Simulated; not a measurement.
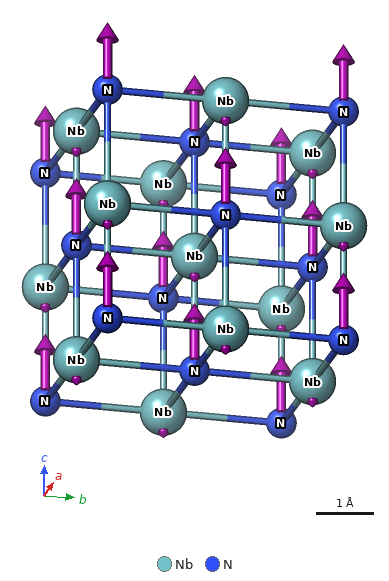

One vibrational mode of solid NbN relaxed at 6 GPa at the zone centre. Displacements are drawn as purple arrows; their common scale and sign are arbitrary. A ball-and-stick model of the conventional cell (4 times the calculation's cell), seen from a free direction. Lengths and directions refer to the drawn axes.

Method: DFT PBEsol, scalar-relativistic, plane waves, PAW. (plane-wave cutoff 420 eV; k-point mesh 16 × 16 × 16; occupations fermi dirac; smearing width 0.15 eV; target pressure 6 GPa; no spin polarisation)

The frequencies depend somewhat on the k-mesh and the smearing.

**What mode is this, and where does it lie in the spectrum?**

This is the T₁u mode (triply degenerate; one member of the set is drawn) at 428 cm⁻¹, the only optical level, infrared-active by symmetry. The N sublattice moves against the Nb sublattice, along c; it stretches short N–Nb bonds (2.18 Å); the kinetic energy is shared as N 87 %, Nb 13 %. In this calculation the crystal has no gap, so free carriers would screen its infrared response.

The PBEsol phonon run behind this needed 13 s (wall time) on one thread of AMD EPYC 9R45 (Zen 5), with a peak memory of 0.66 GiB. Command: `dft run input.yaml --threads 1 --pin off --max-ram 3072MiB --backend cpu --events-out ev --progress --plain --runs-dir out`. The host was shared, so the time is rough. The program was a development build.
